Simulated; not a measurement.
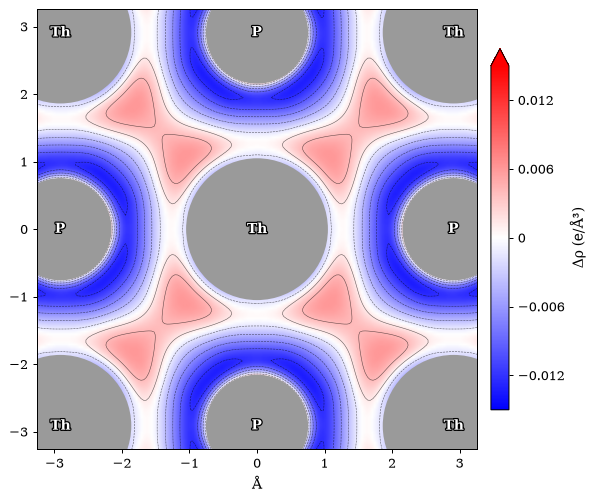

ThP: difference of two self-consistent densities at the same geometry, ρ(LDA) − ρ(r2SCAN), on the (100) plane of the conventional cell. Grey discs cover the cores, where the PAW densities can't be compared. Cores are masked to 1.0 Å (Th) and 0.8 Å (P).

Space group Fm-3m.

Both runs: unnamed code, scalar-relativistic, plane waves and PAW, cutoffs of 420 and 500 eV, same k-points and PAW files (made with PBE).

Question: What differs between the two levels of theory?

Answer: Against r2SCAN, and outside the masked cores, the largest gain, 0.006 e/Å³, lies 1.5 Å from a thorium nucleus and 2.1 Å from a phosphorus one, and the largest loss, 0.013 e/Å³, lies 1.1 Å from a phosphorus nucleus.
- Bader charges are Th +1.89 and P −1.89 e with r2SCAN and Th +1.70 and P −1.70 e with LDA.
- At this volume the pressure is 3 GPa with r2SCAN and −3 GPa with LDA.

Of two timed runs behind this (inputs of 2 atoms), the shorter took 3.8 s of wall time and the longer 6.5 s, on 2 threads of Intel Xeon Platinum 8488C (Sapphire Rapids). The hosts were shared, and the program was a development build.
